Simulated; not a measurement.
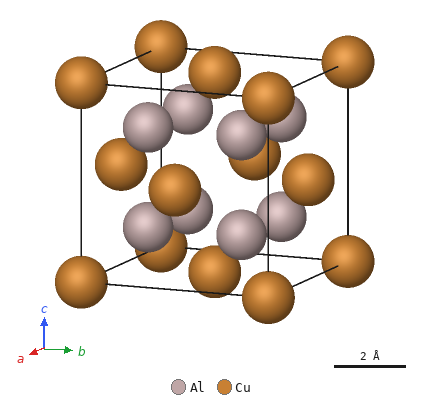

Drawn in the spheres-only manner and seen slightly off an axis. Atoms at the boundary of the conventional unit cell (the box) are drawn once for each face, edge or corner they touch.

What can be read from this drawing?

- The structure is one of Al2Cu.
- Space group: Fm-3m (No. 225). Lattice: face-centred cubic.
- It belongs to the family called antifluorite.
- The cell comprises 4 formula units: 8 Al, 4 Cu.
- The coordination shell of Al holds four Cu in a tetrahedral arrangement at about 2.5 Å. Cu bonds to eight Al in a cubic arrangement at about 2.5 Å.

It goes back to a structure listed in the Materials Project. Earlier steps of the study may have refined or changed the cell and positions. A calculation with the program used it as input.

Time and hardware: the r2SCAN single point behind this (6 atoms in its input) took 65 s of wall time on 2 threads of Intel Xeon at 2.5 GHz (Skylake/Cascade Lake), with a peak memory of 0.67 GiB. The host was shared, so the time is rough. The program was a development build.
